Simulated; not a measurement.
System: NiAs-type TiAs, space group P6_3/mmc (No. 194), 4 atoms in the cell.

```cif
data_structure
_symmetry_space_group_name_H-M 'P 1'
_symmetry_Int_Tables_number 1
_cell_length_a 3.6802
_cell_length_b 3.6802
_cell_length_c 6.0237
_cell_angle_alpha 90.000
_cell_angle_beta 90.000
_cell_angle_gamma 120.000
_cell_volume 70.65
loop_
_atom_site_label
_atom_site_type_symbol
_atom_site_fract_x
_atom_site_fract_y
_atom_site_fract_z
_atom_site_occupancy
As1 As 0.33333 0.66667 0.25000 1
As2 As 0.66667 0.33333 0.75000 1
Ti1 Ti 0.00000 0.00000 0.00000 1
Ti2 Ti 0.00000 0.00000 0.50000 1
```

Method: r2SCAN, built-in PAW, no spin polarisation, no spin-orbit coupling, 8×8×5 k mesh in the self-consistent step, 500 eV cutoff, Fermi-Dirac smearing of 0.05 eV.

Predict the main features of the density of states.

It is a metal. The density of states at the Fermi level is about 3 per eV and cell (mean within 0.25 eV), or 0.75 per atom. By projected weight, the states within 0.3 eV of the Fermi level are Ti d almost alone. Over the range shown, the centre of the Ti d weight lies 0.5 eV above the Fermi level, and about 29 % of the shell is filled.

The density of states comes from the program's own step for it, whose mesh and broadening can differ from those of the self-consistent step. Spin-orbit coupling is left out, which matters for As. The PAW data sets were made with another functional. The k mesh is thin for a metal, so its Fermi level is uncertain. The cell is a database's computed one.

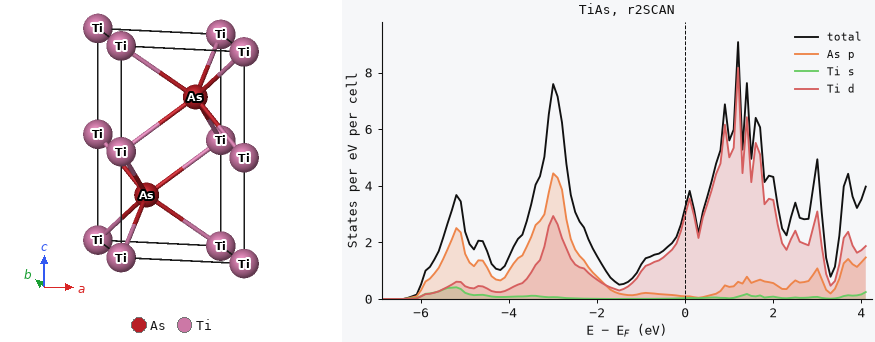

Density of states, beside the structure. Energies are counted from the Fermi level. The partial curves are projected on Löwdin-orthogonalised atomic shells.

Timing: the run behind this (4 atoms in its input) took 14 s on 2 threads of Arm Neoverse V1, with a peak memory of 0.53 GiB. The command was `dft run input.yaml --threads 2 --pin off --max-ram 5632MiB --backend cpu --events-out ev --progress --plain --runs-dir out`. The host was shared, so the time is rough. The program was a development build.
